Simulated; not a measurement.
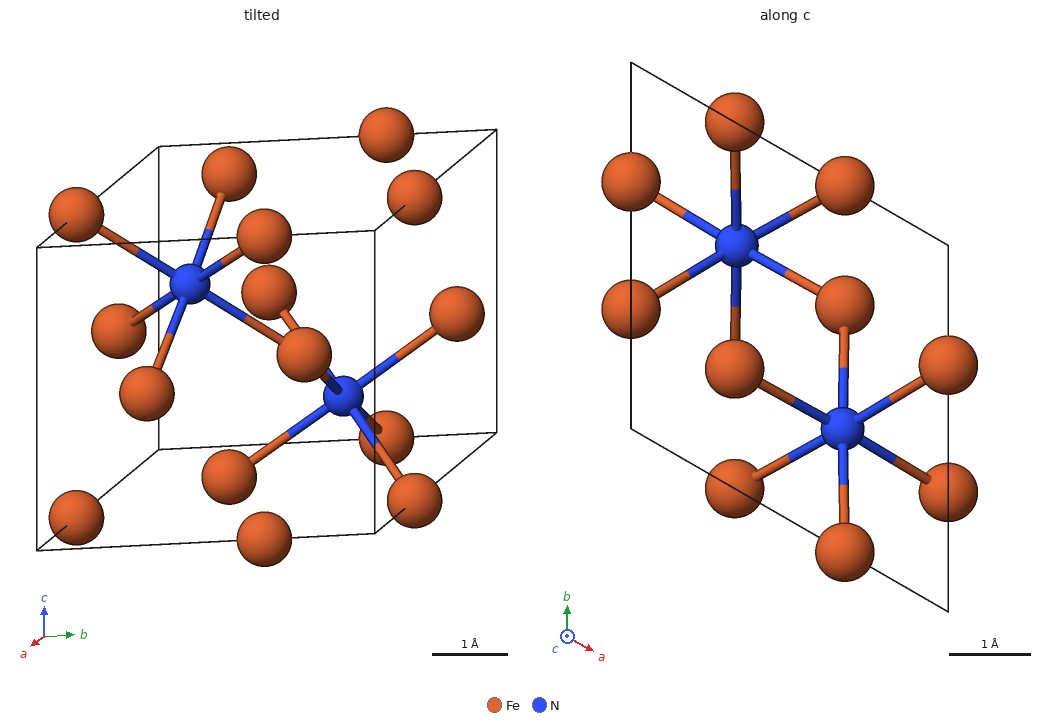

Ball-and-stick representation of a periodic structure, projected slightly off an axis and along the c axis. The edges of the conventional unit cell are marked. Cell: a = 4.57 Å, b = 4.57 Å, c = 4.26 Å, α = 90.00°, β = 90.00°, γ = 120.00°.

Starting structure: a structure as deposited in the Crystallography Open Database. Earlier steps of the study, as a rule a relaxation of our own, may have changed the cell and positions, so they can lie some per cent off the listed ones. A calculation with the program used it as input.

> In words:

Composition: Fe$_{3}$N. Space group: P6_322 (No. 182). Lattice: primitive hexagonal. With Z = 2, the cell contains 6 Fe, 2 N. The neighbours of Fe are two N in a bent arrangement at about 1.9 Å. About every N there are six Fe in an octahedral arrangement at about 1.9 Å. Some metal-metal contacts may not be counted. The bonds build a three-dimensional framework.

Theory: DFT PBEsol, scalar-relativistic, plane waves, PAW. Numerical settings: a basis cut at 420 eV, a 12×12×8 grid in reciprocal space, Gaussian smearing of 0.1 eV, collinear spins.

> Which atoms carry magnetic moments in this run, and how do they order?

The state reached is ferromagnetic. Sizes: Fe 1.8 μB; net moment 11.5 μB in the run's cell of 8 atoms.

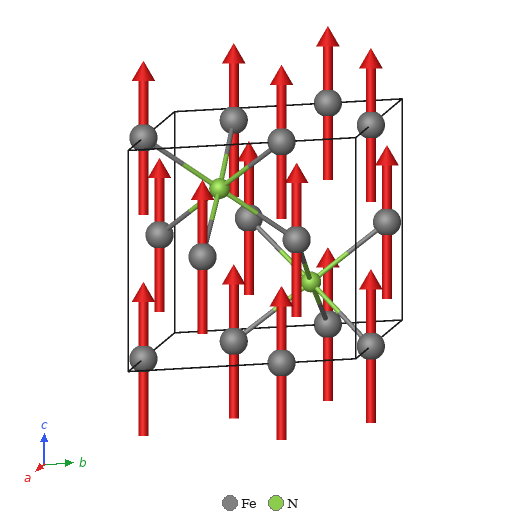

Site moments above 0.25 μB as arrows, small induced ones on non-metal atoms left out (red along the largest or up, blue against, purple across). The run's cell of 8 atoms is drawn.

> Predict the gap.

No gap: in this calculation bands cross the Fermi level.

> How charged are the atoms, by the Bader scheme?

Fe +0.44 e; N -1.31 e.

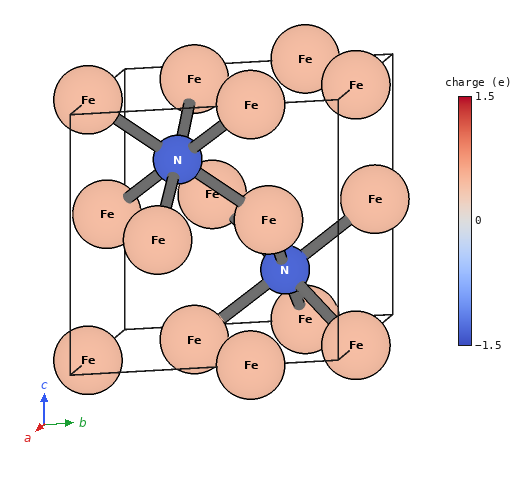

The atoms coloured by those charges. The run's cell of 8 atoms is drawn.

> Is this the optimised geometry for these settings?

Yes. All forces vanish to within 0.01 eV/Å. The pressure is 0.0 GPa, close to zero.

Timing: a run of the calculation behind this (8 atoms in its input, 2 SCF iterations) took 4.5 min of wall time on 2 threads of Intel Xeon Platinum 8259CL (Skylake/Cascade Lake), with a peak memory of 1.3 GiB. The command was `dft run input.yaml --threads 2 --pin off --max-ram 5120MiB --backend cpu --events-out ev --progress --plain --runs-dir out`. The host was shared, and the program was a development build.
